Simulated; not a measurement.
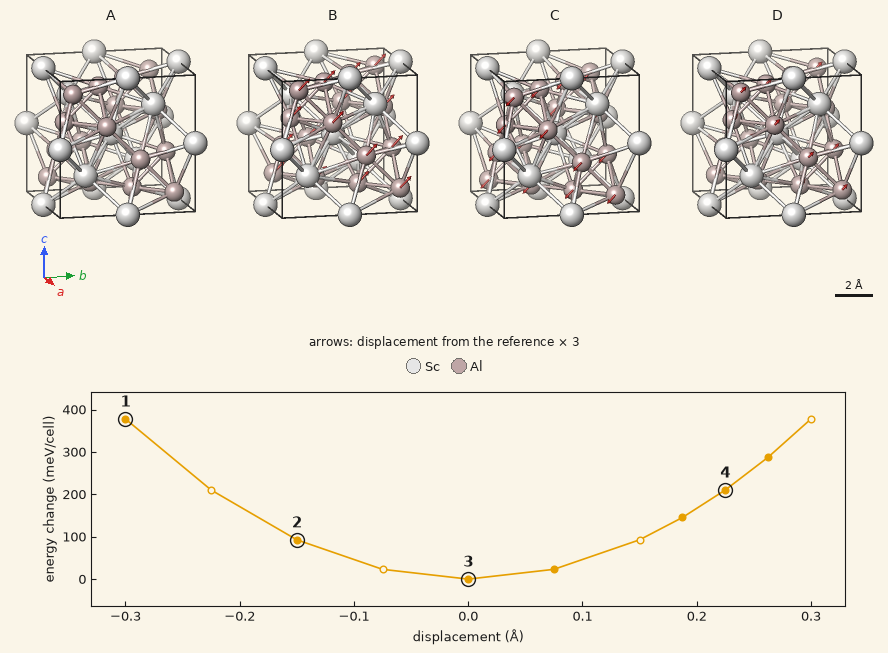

Solid ScAl₂ (Fd-3m): the whole Al sublattice is shifted rigidly, towards the nearest copy of atom 4 (Al) at 2.671 Å, all else fixed. The frames are shuffled; the numbered points of the plot belong to them. Hollow markers are points alike by symmetry, not computed again. Style: ball-and-stick. Shown: the conventional cell (4 times the calculation's cell), slightly off an axis. Red arrows: displacements from the reference. Lengths and directions refer to the drawn axes.

Method: DFT r2SCAN, scalar-relativistic, plane waves, PAW. (plane-wave cutoff 500 eV; k-point mesh 12 × 12 × 12; occupations gaussian; smearing width 0.15 eV; no spin polarisation). Energies (free energies at the smearing named) are counted from the relaxed crystal.

### Which frame belongs to which numbered point?

Point 1 is frame B (the displacement −0.30 Å, 378 meV/cell); 2 is frame D (the displacement −0.15 Å, 93 meV/cell); 3 is frame A (the displacement 0.00 Å, 0 meV/cell); 4 is frame C (the displacement 0.225 Å, 210 meV/cell). Of the computed points the lowest is at the displacement 0.00 Å, 0 meV/cell. A fit over the points gives a curvature at zero of about 8.2 eV/Å² per cell. The well is symmetric. The distortion takes the space group from Fd-3m to Ima2.

Timing: 7 of the runs behind this (r2SCAN single point; inputs of 6 atoms) took 12 to 51 s of wall time each (median 37 s), on 1 to 2 threads of AMD EPYC 9R45 (Zen 5) or Arm Neoverse V2. Launch command of the longest: `dft run input.yaml --threads 1 --pin off --max-ram 2560MiB --backend cpu --events-out ev --progress --plain --runs-dir out`. The hosts were shared, so the times are rough. The program was a development build.
